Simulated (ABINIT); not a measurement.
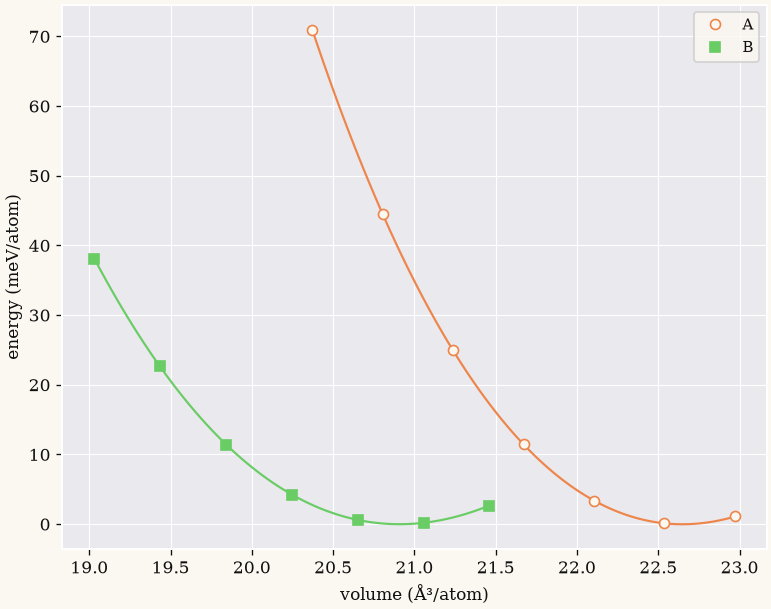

The figure compares two calculations of the energy against volume, each curve from its own zero. The first is for LuSe, space group Fm-3m (No. 225).

The cell holds 2 atoms.

Computed with ABINIT 10.8.3: plane-wave DFT, no spin polarisation; energies at scaled volumes of the given cell, shape and fractions fixed, counted from the fit's minimum, third-order Birch-Murnaghan fit. Level: PBE.

```tsv
setting	value
k mesh	6×6×6
occupations	Fermi–Dirac
smearing width	0.05 eV
potentials	JTH PAW PBE v2.0
wave cutoff	625.9 eV
program settings	ecut fine grid 1224.51 eV
```

In the second, Lu is replaced by Mg on all its sites, which gives MgSe in the same structure. The second calculation uses wave cutoff 517.0163 eV and k mesh 8×8×8.

### Which of A and B is the second calculation, and what did the change do?

B. The equilibrium volume falls from 22.65 to 20.91 Å³/atom (−7.7 %) and the bulk modulus falls from 79.4 to 61.5 GPa (−23 %).

For both, limits of the calculation: pressures at fixed basis lie under the slope of the energies.

V0 and the bulk modulus come from third-order Birch–Murnaghan fits.

Cost: of two timed runs behind this (PBE equation of state; inputs of 2 atoms), the shorter took 62 s of wall time and the longer 6.9 min, on one thread of Intel Xeon Platinum 8375C (Ice Lake) or Intel Xeon Platinum 8488C (Sapphire Rapids). Launch command: `abinit run.abi > log 2>&1`. The hosts were shared with other jobs, which can slow a run.
